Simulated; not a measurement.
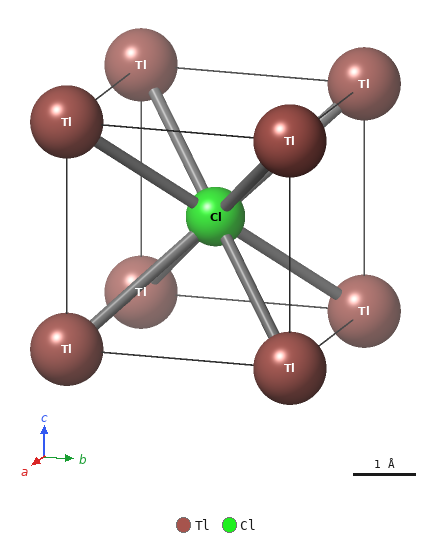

**Figure 1.** The structure as given in the input (ball-and-stick view of the cell of the calculation, seen slightly off an axis).

# Single-point calculation of TlCl

The run: single-point calculation of TlCl (Pm-3m, 2 atoms in the cell). Method and program: DFT, r2SCAN, PAW with the program's default frozen-core files, scalar-relativistic; levels and slopes about the band extrema at the converged density, no spin polarisation.

The structure derives from an entry of the Crystallography Open Database.

The program's output:
```
Engine: dft, x86_64-unknown-linux-gnu
Pseudopotentials: kind: paw
Pseudopotential: Tl, paw, valence charge 13, recommended cutoff 500 eV (meta_gga), Tl.paw
Pseudopotential: Cl, paw, valence charge 7, recommended cutoff 500 eV (meta_gga), Cl.paw
Functional definition: r2SCAN
  parameter k0 = 0.174
  parameter k1 = 0.065
  parameter a1 = 4.9479
  exchange = r2scan_x(k0 = k0, k1 = k1, a1 = a1)
  correlation = r2scan_c
Crystal: 2 atoms, lattice volume = 56.491 Å³
Basis set: ecut = 500 eV, 1365 PW (Γ), exchange–correlation on 120×120×120 points (64 copies of the dense FFT grid, shifted against one another)
Bands: 14, of which v1, the nominal top of the filled ones, is band 10 counted from 1 (9 counted from 0)
Symmetry: 48 space group operations
Space group: Pm-3m (ITA 221), of the structure as read, at distance tolerance 3.8e-5 Å
k-points: 20 of 216
Non-local potential: Tl, projectors of the file, l = 0: 2, l = 1: 2, l = 2: 2, l = 3: 1
Non-local potential: Cl, projectors of the file, l = 0: 2, l = 1: 2, l = 2: 2
PAW form: soft (Blöchl's): semilocal exchange-correlation on the pseudo side does not see the compensation charge
PAW frozen core: Tl, regenerated for the run's functional (the file was generated under x = pbe(κ = 0.804, μ = 0.2195149727645171), c = pbe(β = 0.06672455060314922))
PAW frozen core: Cl, regenerated for the run's functional (the file was generated under x = pbe(κ = 0.804, μ = 0.2195149727645171), c = pbe(β = 0.06672455060314922))
PAW one-centre angular grid: Tl, 590 points (default); XC on 160 Gauss nodes
PAW one-centre angular grid: Cl, 302 points (default); XC on 160 Gauss nodes
Initial density: read from a saved state, or passed on in memory by an earlier SCF of this step, an earlier step, the calling program or the single point that the run made first
Stability of the state it starts from, as read at its close in the unpolarized treatment: not read negative (Ritz values of 1 − χ₀K, real part plus size of imaginary part, from 0.91 to 1.1, by its mixing steps under the symmetry group of the SCF that read it)
Initial wavefunctions: pseudopotential atomic-orbital guess
Functional: x = r2scan, c = r2scan; τ floored in thin density (d = 2e-4 eV/Å³)
iter 1 solved again at ethr=4.30e-7 eV; its pass at ethr=3.10e-3 eV (dr2=8.60e-5 eV) is discarded
SCF iter   1: F=—  HF=-12544.455181 eV  |F-HF|=—  |Δ(HF+E_count)|=         —  Δρ=8.27e-7  dr2=3.03e-10  dr2_τ=1.68e-10  ethr=4.30e-7  ⟨swp⟩=3.1  Hψ=2083  notcnv=0  defer=35
eigensolver tolerance schedule: the retry pair's looser diagonalisation over-reported the residual by 283503.31 of it (diagonalisation noise at an unbounded share of the residual, at the tolerance the schedule requests for it); recorded, not acted on — ethr = c·dr2/N_el stays at c = 1.0e-1
preconditioner: auto → none  [insulator: Δε(μ)=2.505 eV  Ē_g=14.181 eV  n_scr=6 (ndim 8)  ℏωp=22.1 eV  f_vac=0.000  ε∞_Penn≈3.4]
SCF iter   2: F=—  HF=-12544.455184 eV  |F-HF|=—  |Δ(HF+E_count)|=   3.42e-6  Δρ=5.82e-7  dr2=2.03e-10  dr2_τ=1.42e-10  ethr=1.52e-12  ⟨swp⟩=3.8  Hψ=752  notcnv=0  defer=29
SCF iter   3: F=—  HF=-12544.455184 eV  |F-HF|=—  |Δ(HF+E_count)|=  4.73e-11  Δρ=3.23e-7  dr2=5.47e-11  dr2_τ=3.21e-11  ethr=1.01e-12  ⟨swp⟩=2.0  Hψ=455  notcnv=0  defer=29
SCF iter   4: F=—  HF=-12544.455184 eV  |F-HF|=—  |Δ(HF+E_count)|=  1.46e-11  Δρ=1.88e-7  dr2=1.60e-11  dr2_τ=8.73e-12  ethr=1.00e-12  ⟨swp⟩=1.0  Hψ=280  notcnv=0  defer=29
SCF iter   5: F=-12544.455184 eV  HF=-12544.455184 eV  |F-HF|=1.46e-11  |Δ(HF+E_count)|=  3.64e-12  Δρ=1.41e-7  dr2=9.53e-12  dr2_τ=4.38e-12  ethr=1.00e-12  ⟨swp⟩=5.0  Hψ=945  notcnv=0
SCF 1 converged in 5 iterations: F = -12544.455184 eV  dr2 = 9.53e-12
  greatest PAW one-centre occupation: 0.965 electrons in one spin orbital (limit 2), on the Tl atom at site 0 (counted from 0), in its partial waves of l = 2
NSCF: frozen V_eff on 63 k-points
SCF converged after 5 iterations
Free energy (F): -12544.455184 eV
Harris-Foulkes:  -12544.455184 eV  (|F-HF|=1.46e-11)
Internal energy: -12544.455184 eV  (E = F + TS)
E sigma→0 (E₀):  -12544.455184 eV
Fermi energy:    4.889013 eV
--- Per-component energies (eV) ---
  E_band       = -50.443322
  E_kinetic    = 492.760973
  E_local      = -1195.790071  (includes V_loc(G=0)·N_el)
  E_nonlocal   = 346.516988
  E_hartree    = 424.798403
  E_xc         = -323.649046
  E_vxc        = -292.193904  (∫ρ·V_xc dr)
  E_paw        = -10855.509590  (= ΣΔE_a)
  E_vpaw       = -270.469291  (= ΣTr[D̂ρ^β])
  E_aug_tail   = 0.000054  (compensation charges beyond the density's cutoff)
  E_vtau       = 19.135016  (kinetic-family band-sum trace: ∫τ·v_τ [+ j·A + Jᵃ·Aᵃ] dr)
  E_ewald      = -1434.486249
  E_core_change = 0.903354  (= ΣΔE_core)
  E_smearing   = -0.000000  (= −TS)
  E_closure    = 0.000000  (closes the sum)
  Σ components = -12544.455184   (vs F -12544.455184, Δ=0.00e0)
--- Band table (eV; the first three rows and the last of 20) ---
  k-point 0: bands = ["-9.5122", "-5.4254", "-5.4254", "-5.1765", "-5.1765", "-5.1765", "0.3934", "3.2832", "3.2832", "3.2832", "13.1998", "13.1998", "13.2234", "13.2234"]
  k-point 1: bands = ["-9.4530", "-5.4220", "-5.3814", "-5.1967", "-5.1967", "-5.1747", "0.1165", "3.3838", "3.3838", "3.5512", "10.9914", "12.8893", "12.8893", "13.3693"]
  k-point 2: bands = ["-9.3293", "-5.4151", "-5.2966", "-5.2364", "-5.2364", "-5.1710", "-0.3784", "3.5958", "3.5958", "4.2631", "8.6345", "12.2342", "12.2342", "13.8150"]
  k-point 19: bands = ["-8.9600", "-5.3542", "-5.3542", "-5.3542", "-5.1129", "-5.1129", "2.7711", "2.7711", "2.7711", "2.7765", "7.8021", "7.8021", "7.8021", "18.5933"]
```

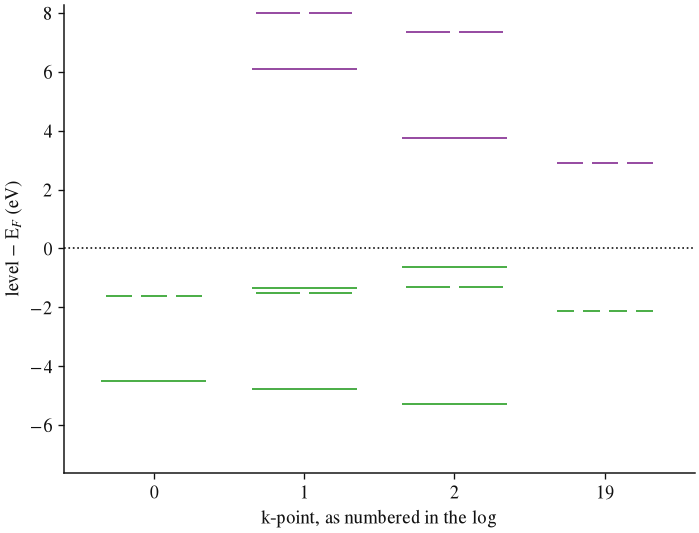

**Figure 2.** Kohn–Sham levels near the Fermi level (dotted) at the few k-points that the log prints; levels within 0.02 eV of each other stand side by side. Among these points the highest filled and lowest empty levels are 3.54 eV apart; the gap on the full mesh, 2.50 eV, has an edge at a point that isn't printed.

The run was set up as follows.

The input:
```yaml
crystal:
  lattice:
    - [3.83701378079, 0.0, 0.0]
    - [0.0, 3.83701378079, 0.0]
    - [0.0, 0.0, 3.83701378079]
  atoms:
    - { symbol: Tl, position: [0.0, 0.0, 0.0] }
    - { symbol: Cl, position: [0.5, 0.5, 0.5] }
kpoints:
  mp_grid: { grid: [6, 6, 6] }
scf:
  occupations: { method: fixed }
hamiltonian:
  xc: r2scan
  pseudopotentials: { kind: paw }
output:
  eigenstates:
    kpoints:
      - [0.0, 0.0, -0.5]
      - [0.003053399, 0.0, -0.5]
      - [0.006106797, 0.0, -0.5]
      - [0.012213594, 0.0, -0.5]
      - [0.0, 0.003053399, -0.5]
      - [0.0, 0.006106797, -0.5]
      - [0.0, 0.012213594, -0.5]
      - [0.0, 0.0, -0.496946601]
      - [0.0, 0.0, -0.493893203]
      - [0.0, 0.0, -0.487786406]
      - [0.002159079, 0.002159079, -0.5]
      - [0.004318158, 0.004318158, -0.5]
      - [0.008636315, 0.008636315, -0.5]
      - [0.002159079, 0.0, -0.497840921]
      - [0.004318158, 0.0, -0.495681842]
      - [0.008636315, 0.0, -0.491363685]
      - [0.00176288, 0.00176288, -0.49823712]
      - [0.003525761, 0.003525761, -0.496474239]
      - [0.007051522, 0.007051522, -0.492948478]
      - [0.001246545, 0.001246545, -0.502493089]
      - [0.002493089, 0.002493089, -0.504986179]
      - [0.004986179, 0.004986179, -0.509972358]
      - [-0.5, -0.5, -0.5]
      - [-0.496946601, -0.5, -0.5]
      - [-0.493893203, -0.5, -0.5]
      - [-0.487786406, -0.5, -0.5]
      - [-0.5, -0.496946601, -0.5]
      - [-0.5, -0.493893203, -0.5]
      - [-0.5, -0.487786406, -0.5]
      - [-0.5, -0.5, -0.496946601]
      - [-0.5, -0.5, -0.493893203]
      - [-0.5, -0.5, -0.487786406]
      - [-0.497840921, -0.497840921, -0.5]
      - [-0.495681842, -0.495681842, -0.5]
      - [-0.491363685, -0.491363685, -0.5]
      - [-0.49823712, -0.49823712, -0.49823712]
      - [-0.496474239, -0.496474239, -0.496474239]
      - [-0.492948478, -0.492948478, -0.492948478]
      - [-0.498753455, -0.498753455, -0.502493089]
      - [-0.497506911, -0.497506911, -0.504986179]
      - [-0.495013821, -0.495013821, -0.509972358]
      - [0.0, 0.0, -0.5]
      - [0.003053399, 0.0, -0.5]
      - [0.006106797, 0.0, -0.5]
      - [0.012213594, 0.0, -0.5]
      - [0.0, 0.003053399, -0.5]
      - [0.0, 0.006106797, -0.5]
      - [0.0, 0.012213594, -0.5]
      - [0.0, 0.0, -0.496946601]
      - [0.0, 0.0, -0.493893203]
      - [0.0, 0.0, -0.487786406]
      - [0.002159079, 0.002159079, -0.5]
      - [0.004318158, 0.004318158, -0.5]
      - [0.008636315, 0.008636315, -0.5]
      - [0.002159079, 0.0, -0.497840921]
      - [0.004318158, 0.0, -0.495681842]
      - [0.008636315, 0.0, -0.491363685]
      - [0.00176288, 0.00176288, -0.49823712]
      - [0.003525761, 0.003525761, -0.496474239]
      - [0.007051522, 0.007051522, -0.492948478]
      - [0.001246545, 0.001246545, -0.502493089]
      - [0.002493089, 0.002493089, -0.504986179]
      - [0.004986179, 0.004986179, -0.509972358]
    de_dk: true
    e_range: [-3, 5.504797798443]
checkpoint:
  read: ck
```

Run as:
```bash
dft run input.yaml --threads 1 --pin off --max-ram 3072MiB --backend cpu --events-out ev --progress --plain --runs-dir out
```

Key numbers:

| quantity | value |
| --- | --- |
| outcome | converged |
| space group (tolerance 0.01 Å) | Pm-3m (221) |
| electrons treated | 20 |
| free energy | −12544.4552 eV |
| Fermi energy | 4.889 eV |
| gap on the k-point mesh | 2.50 eV |
| hardware | 1 thread of Intel Xeon (Sapphire Rapids), 32 GiB of memory available, shared host |
| wall time | 3.5 s |
| peak memory | 0.4 GiB |

Remarks:

Spin–orbit coupling is left out, which matters for Tl.
